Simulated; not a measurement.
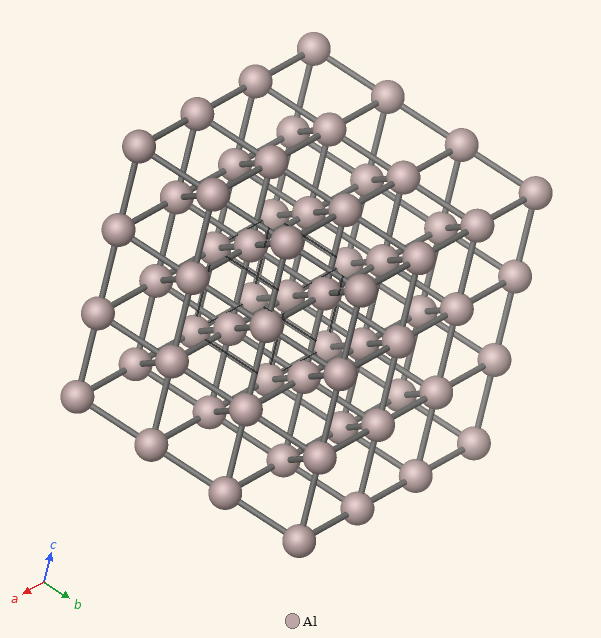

The figure gives a ball-and-stick picture of the atoms, viewed from a general direction. The solid frame is a single simulation cell within a 3×3×3 block.

The run was set up as follows:
```yaml
crystal:
  lattice:
    - [-1.630535589, 1.5823424188, 1.6064390039]
    - [1.630535589, -1.5823424188, 1.6064390039]
    - [1.630535589, 1.5823424188, -1.6064390039]
  atoms:
    - { symbol: Al, position: [0.0, 0.0, 0.0] }
basis:
  ecutwfc: 420
kpoints:
  mp_grid: { grid: [26, 26, 26] }
hamiltonian:
  xc: pbesol
scf:
  occupations: { method: gaussian, width: 0.15 }
output:
  forces: true
  stress: true
  eigenvalues: true
```
Run as:
```sh
dft run input.yaml --threads 1 --pin off --max-ram 2560MiB --backend cpu --events-out ev --progress --plain --runs-dir out
```

Level of theory and settings: DFT PBEsol, scalar-relativistic, plane waves, PAW, plane waves up to 420 eV, a 26×26×26 grid in reciprocal space, Gaussian smearing of 0.15 eV, no spin polarisation.

### What is the band gap, if any?

No gap: in this calculation bands cross the Fermi level.

### What is the pressure at this volume?

The computed pressure is -0.1 GPa, close to zero. The stress isn't hydrostatic: its largest component is 0.6 GPa in size.

The structure comes from a structure listed in the Materials Project. The cell was then strained or its atoms displaced on purpose. The program was used for an electronic-structure calculation on it.

The PBEsol single point behind this needed 15 s (wall time) on one thread of Arm Neoverse V1, with a peak memory of 0.6 GiB. The host was shared with other jobs. The program was a development build.
